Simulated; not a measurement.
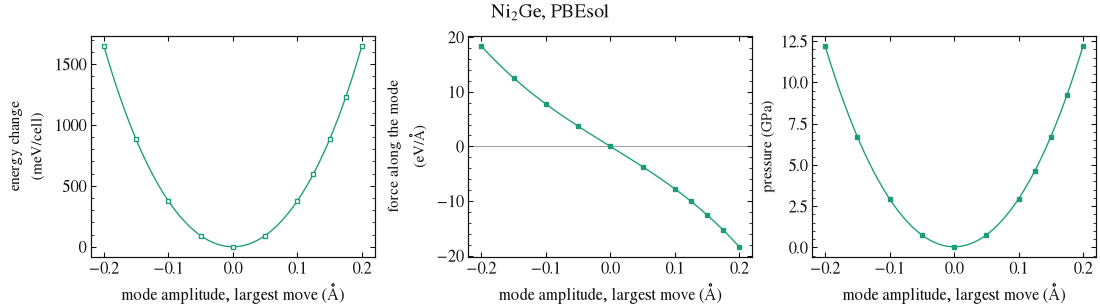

Calculation: a normal mode of the cell frozen into a crystal at growing amplitude, by plane-wave density functional theory with PAW datasets, free energies less that of the undisturbed cell, pressure positive in compression; scalar-relativistic. Level: PBEsol, no spin polarisation.

- wave cutoff: 420 eV
- k mesh: 12×12×10
- occupations: Gaussian
- smearing width: 0.15 eV
- k shift: (0, 0, 0) (mesh steps)
- start: relaxed

The given structure:
```
CELL_PARAMETERS angstrom
3.97196 0.00000 0.00000
-1.98598 3.43982 0.00000
0.00000 0.00000 5.01406
ATOMIC_POSITIONS crystal
Ni 0.66667 0.33333 0.25000
Ni 0.33333 0.66667 0.75000
Ni 0.00000 0.00000 0.00000
Ni 0.00000 0.00000 0.50000
Ge 0.66667 0.33333 0.75000
Ge 0.33333 0.66667 0.25000
```

Displacement pattern for amplitude 1 (x, y, z for each atom, in the order of the cell):
```json
{"atom": "Ni1", "x": "-1.00", "y": "0.00", "z": "0.00"}
{"atom": "Ni2", "x": "1.00", "y": "0.00", "z": "0.00"}
{"atom": "Ni3", "x": "0.00", "y": "0.00", "z": "0.00"}
{"atom": "Ni4", "x": "0.00", "y": "0.00", "z": "0.00"}
{"atom": "Ge5", "x": "-0.85", "y": "0.00", "z": "0.00"}
{"atom": "Ge6", "x": "0.85", "y": "0.00", "z": "0.00"}
```

Caption: Energy change, force along the mode and pressure against mode amplitude for Ni₂Ge, space group P6_3/mmc (No. 194).

The points at mode amplitude −0.15, −0.05, 0.1 and 0.2 follow from computed ones by symmetry.

The energy rises on both sides of the starting structure, which is therefore the lowest of these points. The energy change is 1648.4 meV/cell at mode amplitude −0.200 Å and 1648.4 meV/cell at 0.200 Å; the lowest computed point is at mode amplitude 0.000 Å (0.0 meV/cell), in a single well. The force along the mode falls from 18.4 eV/Å at mode amplitude −0.200 Å to −18.4 eV/Å at 0.200 Å, and changes sign near 0.000 Å. The pressure goes from 12.2 GPa at mode amplitude −0.200 Å to 12.2 GPa at 0.200 Å, not monotonically, with a low of 0.0 GPa at 0.000 Å. The harmonic force constant k (E = k x²/2 near the start) is 73 eV/Å².

Caveats: no spin polarisation, a magnetic state may lie lower.

Time and hardware: 7 of the runs behind this (PBEsol single point; inputs of 6 atoms) took 27 to 71 s of wall time each (median 68 s), on 1 to 2 threads of Arm Neoverse V1 or Intel Xeon Platinum 8375C (Ice Lake). Launch command of the longest: `dft run input.yaml --threads 2 --pin off --max-ram 5120MiB --backend cpu --events-out ev --progress --plain --runs-dir out`. The hosts were shared, so the times are rough. The program was a development build.
